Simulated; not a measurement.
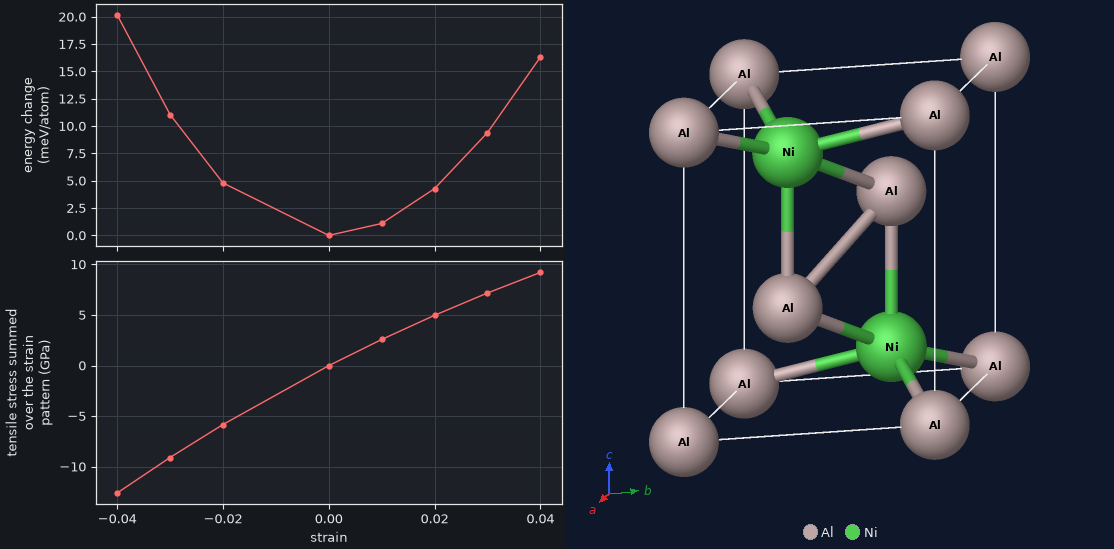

Plotted: energy change and tensile stress summed over the strain pattern against strain for Al₃Ni₂, space group P-3m1 (No. 164). The cell is drawn beside the plot.

The given structure:
```xyz
5
Lattice="4.0031 0.0000 0.0000 -2.0016 3.4668 0.0000 0.0000 0.0000 4.8595" Properties=species:S:1:pos:R:3 pbc="T T T"
Al    0.0000    0.0000    0.0000
Al    0.0000    2.3112    3.1479
Al    2.0016    1.1556    1.7116
Ni    0.0000    2.3112    0.7074
Ni    2.0016    1.1556    4.1521
```

Computed with an electronic-structure code: homogeneous strain of a crystal along one Voigt pattern with engineering shear, fractional coordinates fixed, by plane-wave density functional theory with PAW datasets, free energies less that of the undisturbed cell; scalar-relativistic. Level: PBEsol, no spin polarisation.

wave cutoff 420 eV; k mesh 12×12×10; occupations Gaussian; smearing width 0.15 eV; k shift (0, 0, 0) (mesh steps); start relaxed; strain pattern (0, 1, 0, 0, 0, 0) (xx yy zz yz xz xy with engineering shear).

### Is the starting structure at a minimum along this coordinate?

Yes: the energy rises on both sides of the starting structure, which is therefore a minimum along this path.

### What does the tensile stress summed over the strain pattern do across the range?

It rises from −12.6 GPa at strain −0.04 to 9.2 GPa at 0.04, and changes sign near 0.00.

### Which elastic constant follows from the slope of the stress, and how large is it?

The slope of stress against strain at the start, which at zero pressure is the clamped-ion constant C22, is 269 GPa.

Keep in mind: no spin polarisation, a magnetic state may lie lower.

Run times: 8 of the runs behind this (PBEsol single point; inputs of 5 atoms) needed 22 to 43 s of wall time each (median 37 s), on one thread of Arm Neoverse V2. Launch command: `dft run input.yaml --threads 1 --pin off --max-ram 2560MiB --backend cpu --events-out ev --progress --plain --runs-dir out`. The hosts were shared, so the times are rough. The program was a development build.
